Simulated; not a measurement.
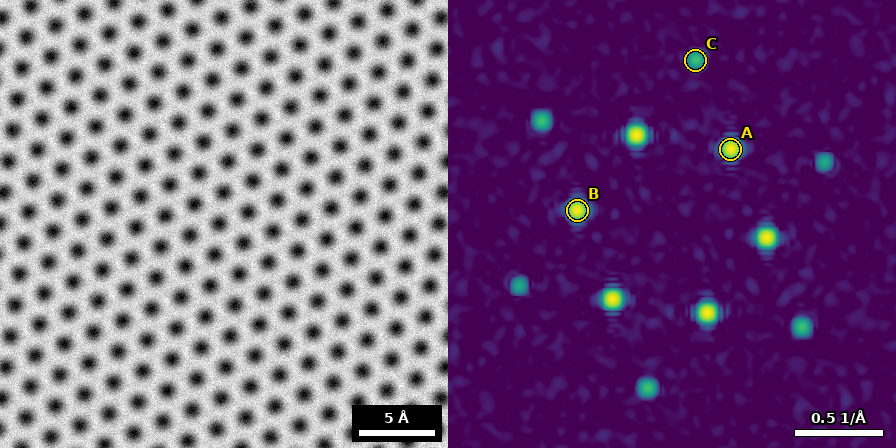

HRTEM-like image of a crystal. Simulated in the weak-phase-object approximation with neutral-atom potentials: 200 kV, Cs = 40 µm, defocus −120 Å (negative is underfocus), defocus spread 8 Å, aperture 0.96 1/Å. Shot noise was added.

The right panel is the modulus of the image's Fourier transform on a logarithmic scale.

### Which lattice spacings do the marked spots stand for, and what angle do A and B enclose?

A: 1.8 Å, B: 1.8 Å, C: 1.1 Å; A and B enclose about 120°.

The crystal is BeSe (F-43m, No. 216) along [111]; the spots are (-2 2 0), (0 -2 2) and (-4 2 2). Atomic positions: the geometry relaxed (final pressure about 1.4 GPa) with the program, DFT, PAW plane waves, pbe.

Run time: the run behind this (2 atoms in its input) took 16 s (wall time) on 2 threads of Arm Neoverse N1, with a peak memory of 0.32 GiB. The host was shared, and the program was a development build.
